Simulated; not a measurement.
# C: what the fields show

```yaml
crystal:
  lattice:
    - [2.46774, 0.00000, 0.00000]
    - [0.00000, 4.27429, 0.00000]
    - [0.00000, 0.00000, 7.20727]
  atoms:
    - { symbol: C, position: [0.00000, 0.41662, 0.75314] }
    - { symbol: C, position: [0.50000, 0.91662, 0.75314] }
    - { symbol: C, position: [0.00000, 0.91662, 0.24686] }
    - { symbol: C, position: [0.50000, 0.41662, 0.24686] }
    - { symbol: C, position: [0.00000, 0.58338, 0.24686] }
    - { symbol: C, position: [0.50000, 0.08338, 0.24686] }
    - { symbol: C, position: [0.00000, 0.08338, 0.75314] }
    - { symbol: C, position: [0.50000, 0.58338, 0.75314] }
```

Space group Cmme; a structure from a database of computed crystals, not necessarily the ambient phase; changed on purpose from its base cell (functional r2SCAN, strained and moved within the space group); computed pressure about −4 GPa in this cell.

The calculation used DFT r2SCAN, scalar-relativistic, plane waves, PAW.

In a PAW calculation such maps are meaningful between the atoms, not at the nuclei.

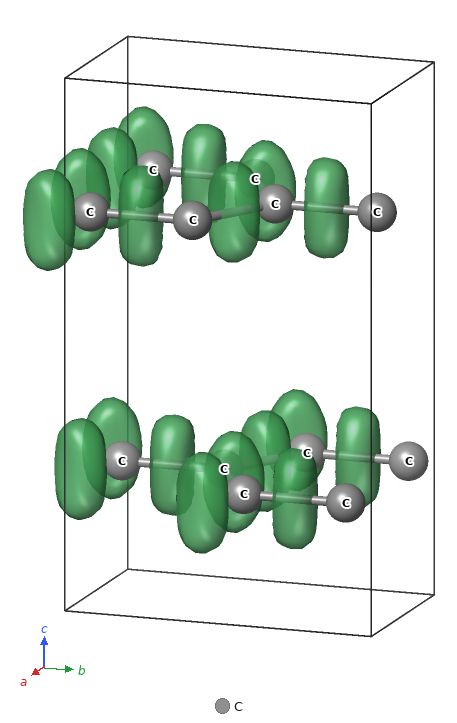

Figure 1. Isosurface of the electron localisation function at 0.8 (green), seen slightly off an axis. Only the valence region is drawn (cores and ρ < 0.01 e/Å³ removed). Sticks mark near contacts.

What do the ELF domains correspond to?

The surface consists of twelve regions between bonded C–C atoms (shared pairs), counted in one cell of 8 atoms. Regions shared between cells count once. Profiles from the grid: C–C (1.42 Å): the ELF peaks at about 0.95 between the atoms (localised, covalent bonding).

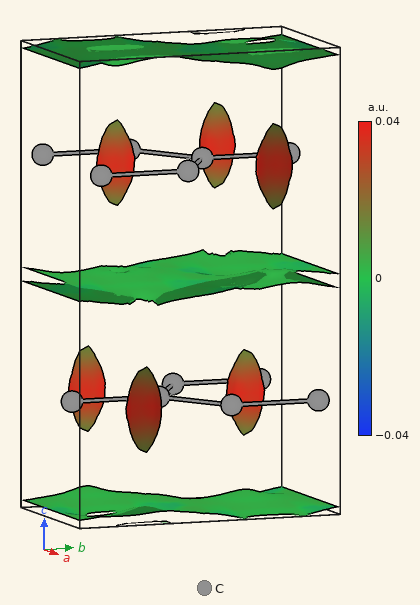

Figure 2. Non-covalent interaction (NCI) plot: the surface where the reduced density gradient is 0.6, for densities under 0.05 a.u., coloured by sign(λ₂)ρ; seen slightly off an axis.

Which non-covalent interactions does the plot reveal?

Sheets between layers or molecules: a weak contact (green) (×2); inside the ring or cage of C: steric crowding (red) (×4).

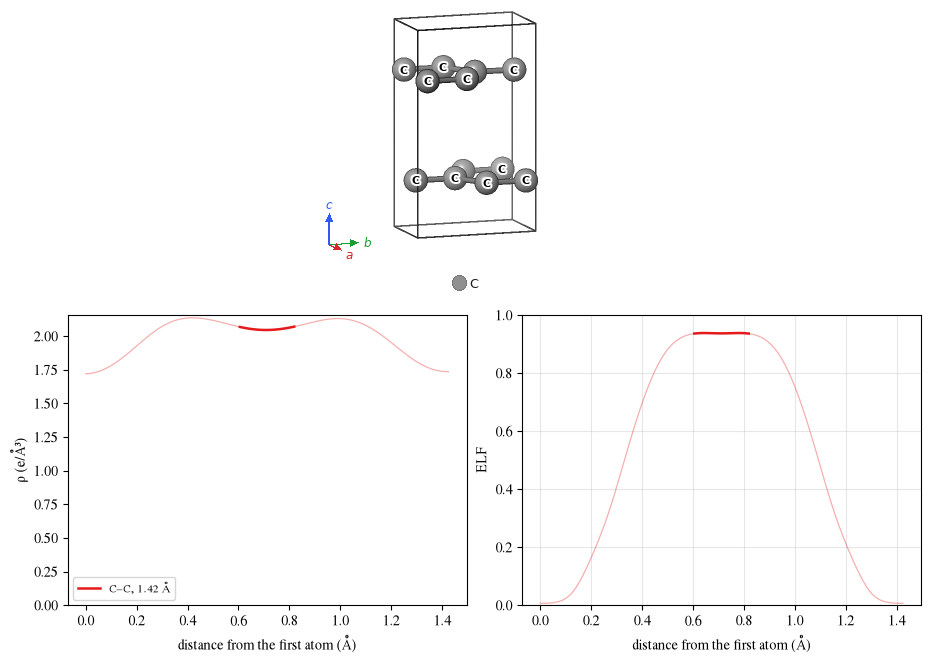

Figure 3. Valence charge density (pseudo) and ELF along straight lines between neighbouring atoms. Thin, pale parts lie inside the atomic spheres. The structure is drawn too.

What can be read from the curves?

C–C (1.42 Å): ρ at the midpoint is about 2 e/Å³; the ELF peaks at about 0.95 between the atoms; a covalent bond.

Timing: the r2SCAN single point behind this (4 atoms in its input) took 78 s on one thread (processor not recorded). Launch command: `dft run input.yaml --threads 1 --pin off --max-ram 1331MiB --backend cpu --events-out ev --progress --plain --runs-dir out`. The program was a development build.
